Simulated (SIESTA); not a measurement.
# TiC: 7 runs along one coordinate

System: TiC (Fm-3m, 2 atoms in the cell).
Method: Kohn-Sham DFT of a periodic cell, PBE, PseudoDojo 0.4 standard, converted to PSML, no spin polarisation (SIESTA 5.4.2).

The 7 runs differ only in the geometry, by an even scaling of the cell at fixed fractional positions. The structure derives from a Materials Project entry.

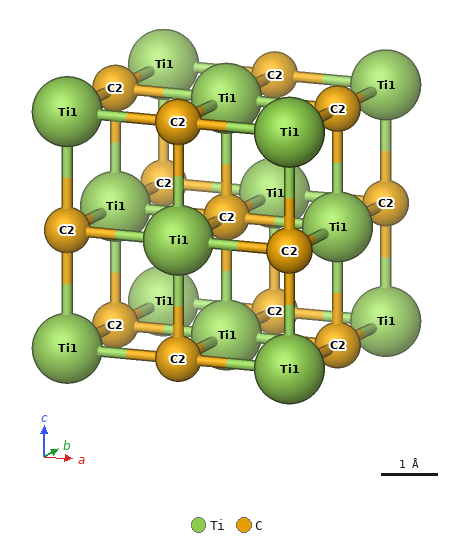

Figure 1. The structure of run 4 (ball-and-stick view of the cell 4 times as large as that of the calculation, set on its symmetry axes, seen slightly off an axis; atoms are numbered from 1 in the order of the input).

### Input of run 4
```
SystemName                      TiC
SystemLabel                     TiC
NumberOfSpecies                 2
NumberOfAtoms                   2
%block ChemicalSpeciesLabel
  1  22 Ti
  2   6 C
%endblock ChemicalSpeciesLabel

LatticeConstant                 1.0 Ang
%block LatticeVectors
     0.0000000000     2.1657188437     2.1657188437
     2.1657188437     0.0000000000     2.1657188437
     2.1657188437     2.1657188437     0.0000000000
%endblock LatticeVectors
AtomicCoordinatesFormat         Fractional
%block AtomicCoordinatesAndAtomicSpecies
     0.0000000000     0.0000000000     0.0000000000  1  Ti
     0.5000000000     0.5000000000     0.5000000000  2  C
%endblock AtomicCoordinatesAndAtomicSpecies

%block kgrid.MonkhorstPack
   11   0   0  0.0
    0  11   0  0.0
    0   0  11  0.0
%endblock kgrid.MonkhorstPack
XC.Functional                   GGA
XC.Authors                      PBE
PAO.BasisSize                   TZP
PAO.EnergyShift                 0.002 Ry
Mesh.Cutoff                     800 Ry
OccupationFunction              FD
ElectronicTemperature           0.05 eV
MaxSCFIterations                120
SCF.MustConverge                false
SCF.Mixer.Method                Pulay
SCF.Mixer.Weight                0.25
SCF.Mixer.History               8
SCF.DM.Tolerance                5.0e-05
SCF.H.Tolerance                 1.0e-03 eV
WriteForces                     true
Charge.Mulliken                 end
```

Command:
```bash
siesta TiC.fdf > TiC.out 2>&1
```

Lattice vectors (Å) and fractional positions of run 4:
```
   0.000000    2.165719    2.165719
   2.165719    0.000000    2.165719
   2.165719    2.165719    0.000000
Ti  0.000000  0.000000  0.000000
C   0.500000  0.500000  0.500000
```

Run 3 differs from it as follows:
```diff
-     0.0000000000     2.1657188437     2.1657188437
-     2.1657188437     0.0000000000     2.1657188437
-     2.1657188437     2.1657188437     0.0000000000
+     0.0000000000     2.1511833799     2.1511833799
+     2.1511833799     0.0000000000     2.1511833799
+     2.1511833799     2.1511833799     0.0000000000
```

### Results, with one run withheld

```csv
run,volume per atom (Å³),"free energy per atom, from the lowest run given (meV)",pressure (GPa)
1,9.548,36.44,19.17
2,9.752,16.49,12.39
3,9.955,?,?
4,10.158,0.00,1.06
5,10.361,1.93,−3.92
6,10.564,9.71,−8.30
7,10.767,22.75,−12.26
```

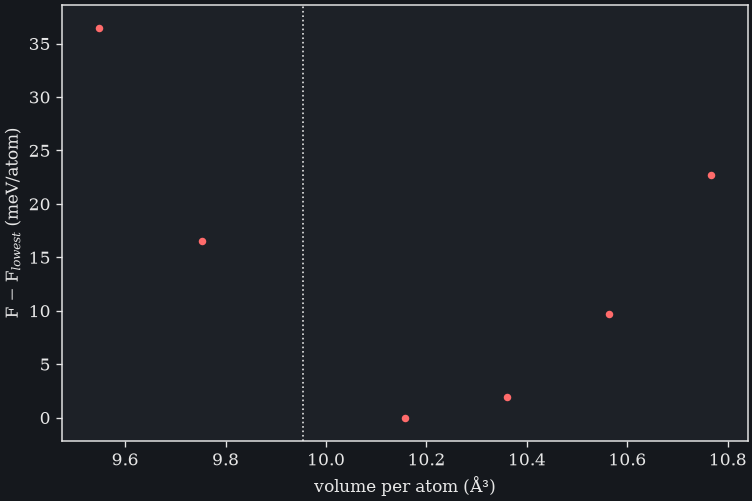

Figure 2. Free energy per atom of the runs given; the dotted line marks run 3.

What should run 3 give?

A cubic polynomial in V^(−2/3) (the Birch–Murnaghan form), fitted to the 6 runs given, misses them by at most 0.02 meV per atom. With x = V^(−2/3) − 0.21295 Å⁻², it reads F = −0.060728 + 234.78 x + 4.004e+05 x² + 1.9219e+05 x³ (meV per atom). At run 3 it gives 4.64 meV per atom, and the run itself gives 4.67. The slope of the fit gives a pressure −dF/dV of 6.39 GPa there, and the run prints 6.36 GPa. The fit has its minimum at 10.197 Å³ per atom, where V d²F/dV² gives 253 GPa: the bulk modulus at this level, since symmetry fixes the shape and the positions.

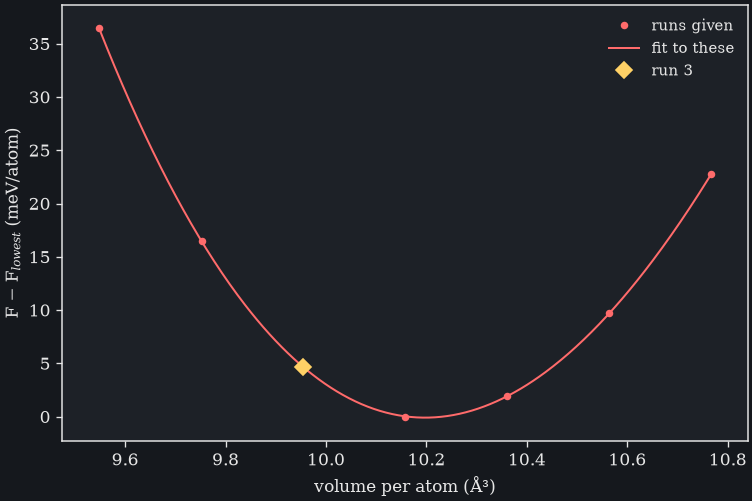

Figure 3. The fit and the withheld run.

### Some lines of the output (run 3)
```
[...]
outcell: Cell volume (Ang**3)        :     19.9096
stepf: Fermi-Dirac step function
siesta: Etot    =     -1772.785369
siesta: FreeEng =     -1772.786508
        iscf     Eharris(eV)        E_KS(eV)     FreeEng(eV)     dDmax    Ef(eV) dHmax(eV)
siesta: E_KS(eV) =            -1780.4649
siesta: E_KS - E_eggbox =     -1780.4649
siesta: Etot    =     -1780.464937
siesta: FreeEng =     -1780.467454
siesta:         Fermi =      -8.739850
siesta: Cell volume =         19.909589 Ang**3
    Orbital volume contribution        =           2.887951 eV
```

Notes: Points of doubt noted for this run: mulliken charges of long orbitals. With a small basis of atomic orbitals these values can differ much from converged plane-wave results.

Timing: 7 timed runs behind this (PBE single point; inputs of 2 atoms) took 2.4 to 2.8 min of wall time each (median 2.6 min), on one thread of Arm Neoverse V1. The hosts were shared with other jobs, which can slow a run.
